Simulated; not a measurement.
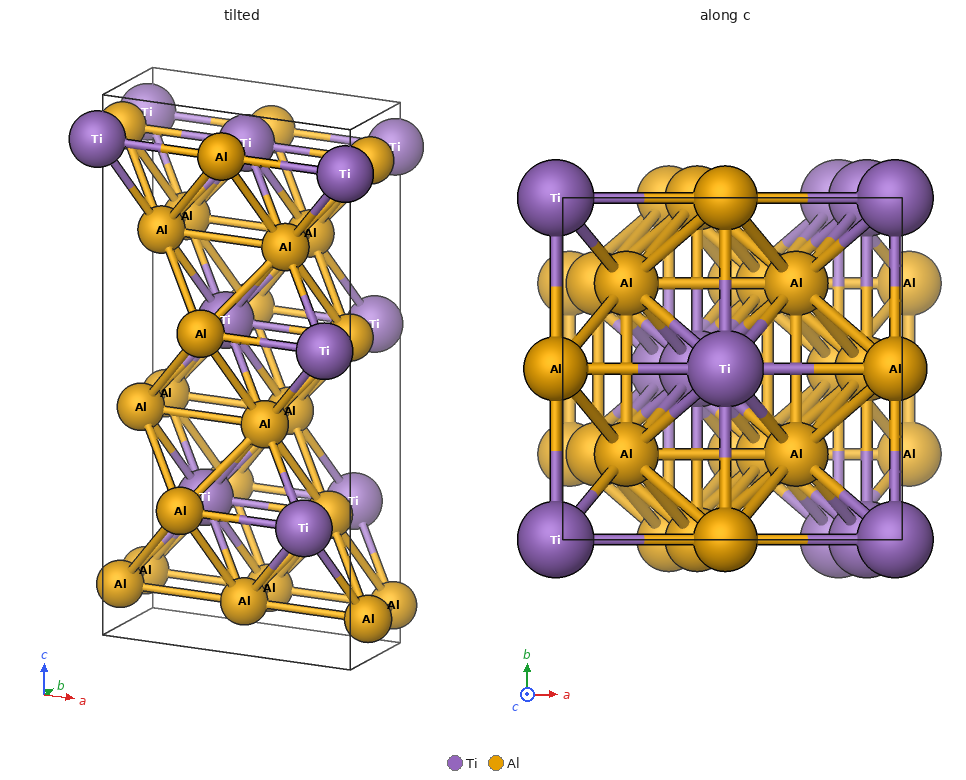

View slightly off an axis and along the c axis, drawn as a ball-and-stick model. The lines enclose the conventional unit cell; boundary atoms appear with their images.

Q: Read off the composition.

A: TiAl3. The cell holds 6 Ti, 18 Al, counting shared atoms by their share.

Q: Identify the Bravais lattice.

A: Base-centred monoclinic.

Q: What extended units do the bonds make?

A: The bonds build a three-dimensional framework.

The model was built from a structure listed in the Materials Project. The cell was then strained or its atoms displaced on purpose. It was the input of a calculation with the program.

At this level of theory the run's own cell isn't at rest (compressed, at 4 GPa and force components up to 3.4 eV/Å), so its distances can differ from those at equilibrium, the more so the softer the solid.

Time and hardware: a run of the PBEsol single point behind this (12 atoms in its input) took 69 s on 2 threads of Arm Neoverse V2, with a peak memory of 1.1 GiB. The host was shared, and the program was a development build.
